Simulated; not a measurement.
**TiSi: single-point calculation (part 2 of 2)**

Continued. System: TiSi (Cmmm, 2 atoms in the cell). Method: DFT, r2SCAN, PAW with the program's default frozen-core files, scalar-relativistic, spin-polarised; cutoff 500 eV, 14×14×10 k-mesh, Fermi–Dirac smearing of 0.05 eV, collinear spins. The structure derives from a Materials Project entry. It belongs to a series of runs on one base structure; here: free moments from the typed start, PAW files.

Geometry of the input (Å; fractional positions):
```
1.8162  -2.1176  0.0000
1.8162  2.1176  0.0000
0.0000  0.0000  3.8039
Ti 0.5000  0.5000  0.0000
Si 0.0000  0.0000  0.5000
```

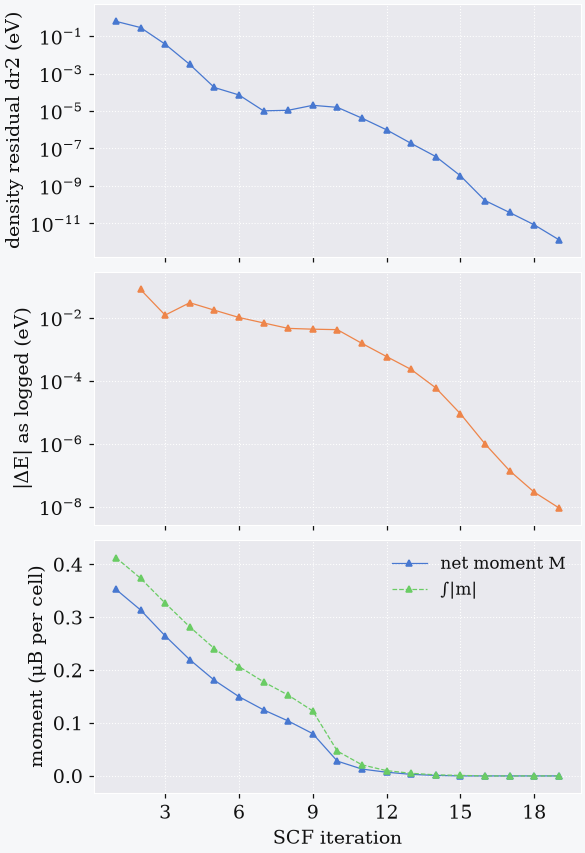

Convergence of the self-consistent field: density residual dr2, size of the energy change and magnetic moment against the SCF iteration. The residual falls almost steadily, with no more than small rises. The net moment goes from 0.4 to 0.0 μB per cell, and ∫|m| falls to zero.

```
this state was not tested for a lower state beside it, because the mixer in use, unlike msr1, does not test its closes by its own steps (another_mixer; see scf.mixing.algorithm and scf.lower_state_search)
SCF converged after 19 iterations
Magnetization: 0.0000 μB (8.0000 up, 8.0000 down)
Absolute magnetization: 0.0000 μB (∫|ρ↑−ρ↓|, with the PAW one-centre terms)
Spin contamination: 0.0000 ħ² per cell (⟨S²⟩ above its minimum at these occupations)
Per-site moments (μB) at R_I (Å): [(1.2588039045160875e-5, 1.0848029274859814), (-2.6367362612521835e-6, 1.0848029274859814)]
Free energy (F): -3144.510593 eV
Harris-Foulkes:  -3144.510593 eV  (|F-HF|=1.11e-9)
Internal energy: -3144.502430 eV  (E = F + TS)
E sigma→0 (E₀):  -3144.506511 eV
Entropy (-TS):   -0.008163 eV (-4.081 meV/atom)
Fermi energy:    13.419134 eV
--- Per-component energies (eV) ---
  E_band       = -142.788627
  E_kinetic    = 316.882292
  E_local      = -955.316037  (includes V_loc(G=0)·N_el)
  E_nonlocal   = 32.231955
  E_hartree    = 410.645800
  E_xc         = -146.353686
  E_vxc        = -185.677907  (∫ρ·V_xc dr)
  E_paw        = -1576.725506  (= ΣΔE_a)
  E_vpaw       = -183.528636  (= ΣTr[D̂ρ^β])
  E_aug_tail   = 0.000099  (compensation charges beyond the density's cutoff)
  E_vtau       = 11.328015  (kinetic-family band-sum trace: ∫τ·v_τ [+ j·A + Jᵃ·Aᵃ] dr)
  E_ewald      = -1225.537457
  E_core_change = -0.329890  (= ΣΔE_core)
  E_smearing   = -0.008163  (= −TS)
  E_closure    = 0.000000  (closes the sum)
  Σ components = -3144.510593   (vs F -3144.510593, Δ=0.00e0)
--- Forces (eV/Å), atoms counted from 1 ---
  atom   1  Ti     0.00000000     0.00000000     0.00000000
  atom   2  Si    -0.00000000     0.00000000     0.00000000
  max |Σ_I F_I| component: 1.97e-31 eV/Å
--- Stress (GPa, compression-positive) ---
       -1.447833       0.000000       0.000000
        0.000000      -2.257835       0.000000
        0.000000       0.000000      -1.760480
  P = ⅓ Tr σ = -1.8220 GPa (-18.220 kbar)
--- Band table (eV; the first three rows and the last of 684) ---
  k-point 0 ↑: bands = ["-45.6656", "-21.0339", "-20.5868", "-20.4890", "0.9579", "10.8735", "11.5080", "12.1300", "15.2182", "16.0063", "16.6498", "18.8870", "19.7732"]
  k-point 1 ↑: bands = ["-45.6655", "-21.0383", "-20.5866", "-20.4888", "1.0576", "9.9895", "12.1584", "12.2325", "15.0662", "15.9240", "16.6591", "19.1814", "19.9513"]
  k-point 2 ↑: bands = ["-45.6650", "-21.0499", "-20.5862", "-20.4884", "1.3419", "8.8011", "12.2347", "13.0016", "14.7360", "15.7310", "16.6826", "19.9264", "20.4232"]
  k-point 341 ↓: bands = ["-45.5232", "-21.0678", "-20.9784", "-20.9231", "8.2551", "9.4348", "9.8146", "10.2380", "15.7535", "15.9894", "16.1174", "17.6632", "17.7542"]
--- Löwdin populations: 2 sites ---
  site symbol       q [e]    m [muB]
     0     Ti     11.5666     0.0000
     1     Si      4.2908    -0.0000
  spilling = 0.008916 (of n_electrons = 16.000000)
```

### File populations.tsv
```
# site	symbol	l	j	q_up	q_dn
# orbitals = lowdin
# n_electrons = 16.000000
# spilling = 0.008916
0	Ti	0_3S	-	0.948198	0.948198
0	Ti	0_4S	-	0.291355	0.291355
0	Ti	1_3P	-	2.993253	2.993253
0	Ti	2_3D	-	1.550485	1.550469
1	Si	0_3S	-	0.648731	0.648732
1	Si	1_3P	-	1.496655	1.496659
```

### File rho_z.tsv
```
# z_ang	rho[e/angstrom^3]	rho_spin[e/angstrom^3]
# format = dft-planar-average/11
# lattice	1.816178000	-2.117624000	0.000000000
# lattice	1.816178000	2.117624000	0.000000000
# lattice	0.000000000	0.000000000	3.803934000
# sites	2
# site	22	1.816178000	0.000000000	0.000000000
# site	14	0.000000000	0.000000000	1.901967000
0.000000	1.484650e0	2.198073e-6
0.126798	1.417653e0	2.053782e-6
0.253596	1.227822e0	1.695634e-6
0.380393	9.563508e-1	1.274332e-6
0.507191	6.760011e-1	9.011892e-7
0.633989	4.588268e-1	6.167147e-7
0.760787	3.355182e-1	4.116261e-7
0.887585	2.880857e-1	2.495586e-7
1.014382	2.792665e-1	1.067734e-7
1.141180	2.834759e-1	-1.572932e-8
1.267978	2.884593e-1	-1.178249e-7
1.394776	2.882214e-1	-2.019152e-7
1.521574	2.826646e-1	-2.698834e-7
1.648371	2.751079e-1	-3.228450e-7
1.775169	2.691439e-1	-3.582642e-7
1.901967	2.669574e-1	-3.712230e-7
2.028765	2.691439e-1	-3.582642e-7
2.155563	2.751079e-1	-3.228450e-7
2.282360	2.826646e-1	-2.698834e-7
2.409158	2.882214e-1	-2.019152e-7
2.535956	2.884593e-1	-1.178249e-7
2.662754	2.834759e-1	-1.572932e-8
2.789552	2.792665e-1	1.067734e-7
2.916349	2.880857e-1	2.495586e-7
3.043147	3.355182e-1	4.116261e-7
3.169945	4.588268e-1	6.167147e-7
3.296743	6.760011e-1	9.011892e-7
3.423541	9.563508e-1	1.274332e-6
3.550338	1.227822e0	1.695634e-6
3.677136	1.417653e0	2.053782e-6
```

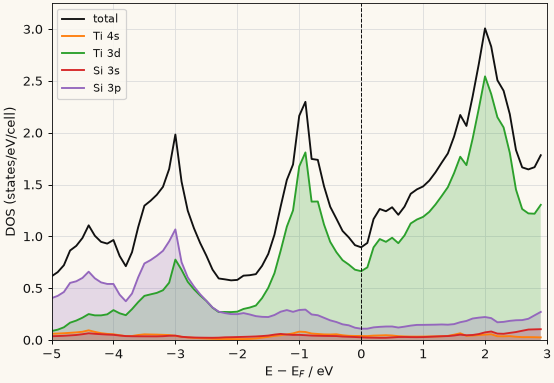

Density of states (projected on Löwdin-orthogonalised atomic shells), with energies from the Fermi level. There are states at the Fermi level: a metal at this level of theory.

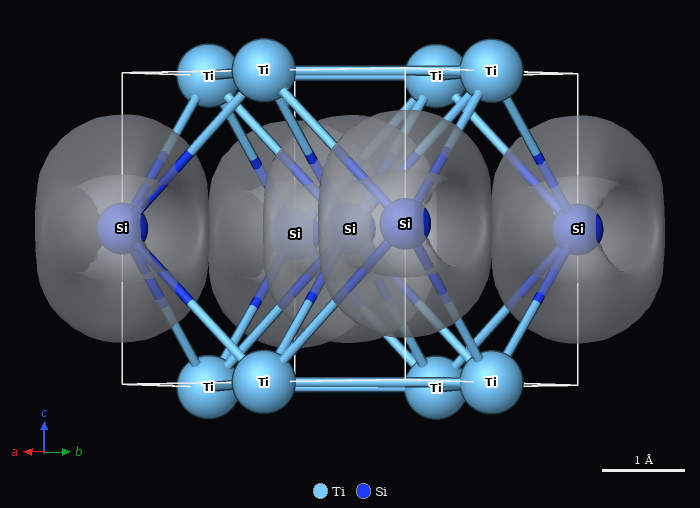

Isosurface of the electron localisation function at 0.65 (grey), seen at an oblique angle. Core shells and regions of very low density are left out. Sticks mark near contacts. The outline is the cell set on symmetry axes. Profiles from the grid: Ti–Si (2.63 Å): the ELF is about 0.40 at the midpoint. Ti–Ti (2.79 Å): the ELF is about 0.35 at the midpoint; no localised pair between them. In a PAW calculation such maps are meaningful between the atoms, not at the nuclei.

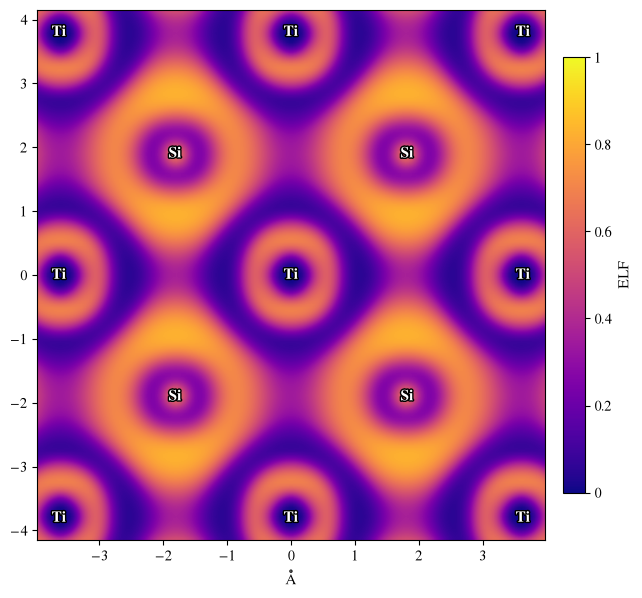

ELF on the (010) plane of the conventional cell. The section cuts through Ti and Si sites. Ti–Si (2.63 Å): the ELF is about 0.40 at the midpoint. The strong features right at Ti lie inside the PAW spheres (semicore, d or f shells) and say nothing about bonding.

The run behind this (2 atoms in its input) took 80 s (wall time) on one thread of Intel Xeon Platinum 8559C (Emerald Rapids), with a peak memory of 0.66 GiB. Command: `dft run input.yaml --threads 1 --pin off --max-ram 3072MiB --backend cpu --events-out ev --progress --plain --runs-dir out`. The host was shared, so the time is rough. The program was a development build.
